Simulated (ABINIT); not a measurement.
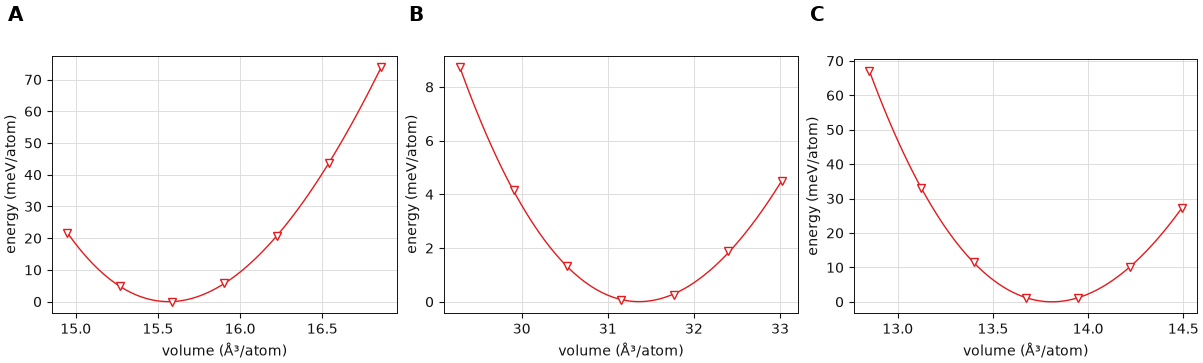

Each panel shows the energy against volume for one of these solids: KCl, Fm-3m (No. 225); Pt, Im-3m (No. 229); Rh, Fm-3m (No. 225).

Calculation (ABINIT 10.8.3): plane-wave DFT, no spin polarisation; energies at scaled volumes of the given cell, shape and fractions fixed, counted from the fit's minimum, third-order Birch-Murnaghan fit. Level: r2SCAN.

Question: Which panel belongs to which solid?

Answer: A is Pt (energy from 0.02 meV/atom to 73.86 meV/atom, V0 15.57 Å³/atom, B0 261 GPa); B is KCl (energy from 0.05 meV/atom to 8.73 meV/atom, V0 31.36 Å³/atom, B0 18 GPa); C is Rh (energy from 1.12 meV/atom to 67.04 meV/atom, V0 13.81 Å³/atom, B0 283 GPa).

For KCl, limits of the calculation: pressures at fixed basis lie under the slope of the energies.

For Pt, limits of the calculation: pressures at fixed basis lie under the slope of the energies; spin-orbit coupling left out, heavy elements.

For Rh, limits of the calculation: coarse k mesh; pressures at fixed basis lie under the slope of the energies.

Run times: 3 timed runs behind this (r2SCAN equation of state) took 65 s to 4.3 min of wall time each, on 1 to 4 threads or MPI ranks of various Arm Neoverse and Intel Xeon processors. Launch command of the longest: `abinit run.abi > log 2>&1`. The hosts were shared, so the times are rough.
